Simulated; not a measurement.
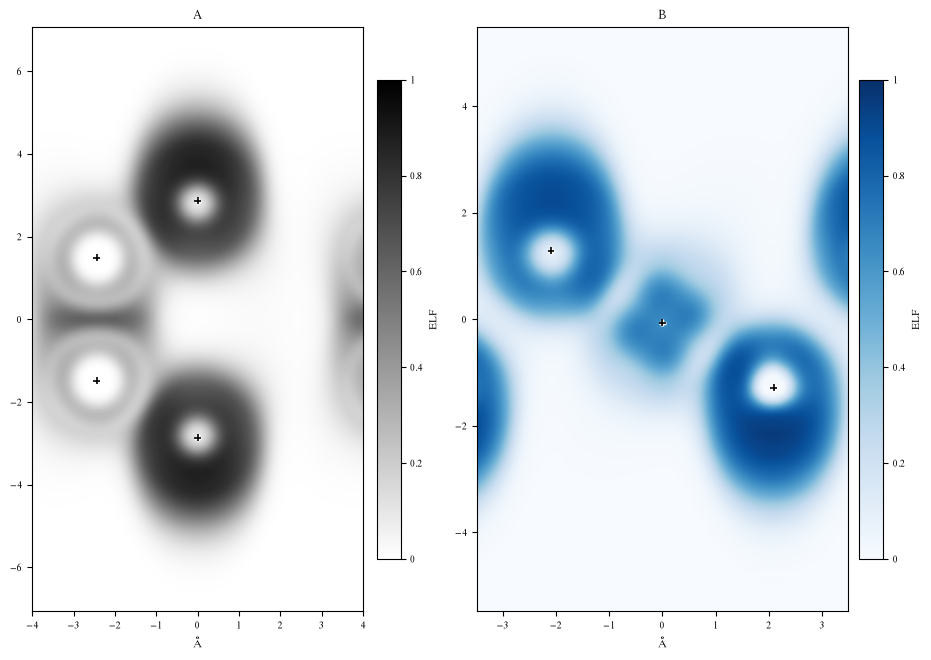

The electron localisation function of 2 systems, each on a plane through atoms (crosses mark nuclei in the plane).

Computed with DFT PBE+D3(BJ), scalar-relativistic, plane waves, PAW.

System 1: InSe (slab), the (110) plane of the calculation cell, a cut from vacuum to vacuum. Not relaxed (largest force component 1.0 eV/Å).

```
CELL_PARAMETERS angstrom
4.22800 0.00000 0.00000
-2.11400 3.66156 0.00000
0.00000 0.00000 36.72119
ATOMIC_POSITIONS crystal
Se 0.00000 0.00000 0.42188
In 0.66667 0.33333 0.45946
In 0.66667 0.33333 0.54051
Se 0.00000 0.00000 0.57809
```

System 2: PtSeS (slab), the (110) plane of the calculation cell, a cut from vacuum to vacuum. 

Q: Match each panel to its system.

A: Panel A is system 1, InSe: the plane holds Se and In. In–Se (2.80 Å): the ELF is about 0.50 at the midpoint. Panel B is system 2, PtSeS: the plane holds Pt, S and Se. Pt–S (2.42 Å): the ELF peaks at about 0.90 in the valence shell of S, 0.8 Å from its nucleus, and is about 0.45 at the midpoint.

Cost: of two timed runs behind this (PBE+D3(BJ) single point; inputs of 3 to 4 atoms), the shorter took 7.6 s of wall time and the longer 8.1 s, on 1 to 2 threads of Intel Xeon 6975P-C (Granite Rapids) or Intel Xeon Platinum 8488C (Sapphire Rapids). The hosts were shared, so the times are rough. The program was a development build.
